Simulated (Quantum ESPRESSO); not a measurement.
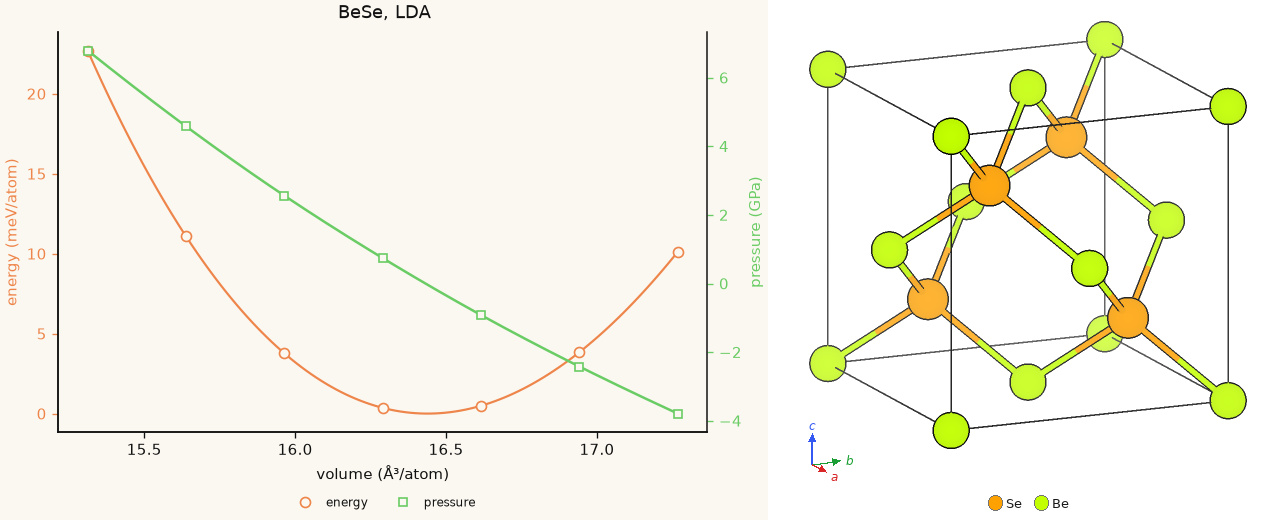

Method: plane-wave DFT, no spin polarisation; energies at scaled volumes of the given cell, shape and fractions fixed, counted from the fit's minimum, third-order Birch-Murnaghan fit (Quantum ESPRESSO 7.5). Level: LDA.

- k mesh: 9×9×9
- occupations: Fermi–Dirac
- smearing width: 0.05 eV
- potentials: GBRV 1.5 LDA
- wave cutoff: 612.3 eV
- density cutoff: 4898 eV

Cell as given: a = 3.585 Å, b = 3.585 Å, c = 3.585 Å, α = 60.00°, β = 60.00°, γ = 60.00°; 2 atoms.

**Figure.** Energy and pressure against volume for BeSe, space group F-43m (No. 216). The conventional cell is drawn beside the plot.

A third-order Birch–Murnaghan fit gives V0 = 16.44 Å³/atom, B0 = 84 GPa and B′ = 3.9. The energy is 22.70 meV/atom at volume 15.31 Å³/atom and 10.11 meV/atom at 17.27 Å³/atom; the lowest computed point is at volume 16.29 Å³/atom (0.36 meV/atom), and no other minimum shows. The pressure falls from 6.79 GPa at volume 15.31 Å³/atom to −3.79 GPa at 17.27 Å³/atom, and changes sign near 16.44 Å³/atom.

Input file:
```
&CONTROL
  calculation = 'scf'
  prefix = 'pwscf'
  outdir = './tmp'
  pseudo_dir = './pseudo'
  tstress = .true.
  disk_io = 'nowf'
/
&SYSTEM
  ibrav = 0
  nat = 2
  ntyp = 2
  ecutwfc = 45
  ecutrho = 360
  nbnd = 10
  occupations = 'smearing'
  smearing = 'fd'
  degauss = 0.00367493
/
&ELECTRONS
  conv_thr = 4d-10
  electron_maxstep = 120
  mixing_beta = 0.5
/
ATOMIC_SPECIES
Se    78.9710 se_lda_v1.uspp.F.UPF
Be     9.0122 be_lda_v1.4.uspp.F.UPF
CELL_PARAMETERS angstrom
   0.0000000000    2.5350000000    2.5350000000
   2.5350000000    0.0000000000    2.5350000000
   2.5350000000    2.5350000000    0.0000000000
ATOMIC_POSITIONS crystal
Se     0.7500000000    0.7500000000    0.7500000000
Be     0.0000000000    0.0000000000    0.0000000000
K_POINTS automatic
9 9 9 0 0 0
```

Run as:
```bash
OMP_NUM_THREADS=1 mpirun -n 2 pw.x -nk 2 -in pw.in > pw.out
```

The LDA equation of state behind this (2 atoms in its input) needed 34 s of wall time on 2 MPI ranks of Intel Xeon Platinum 8488C (Sapphire Rapids). The host was shared, so the time is rough.
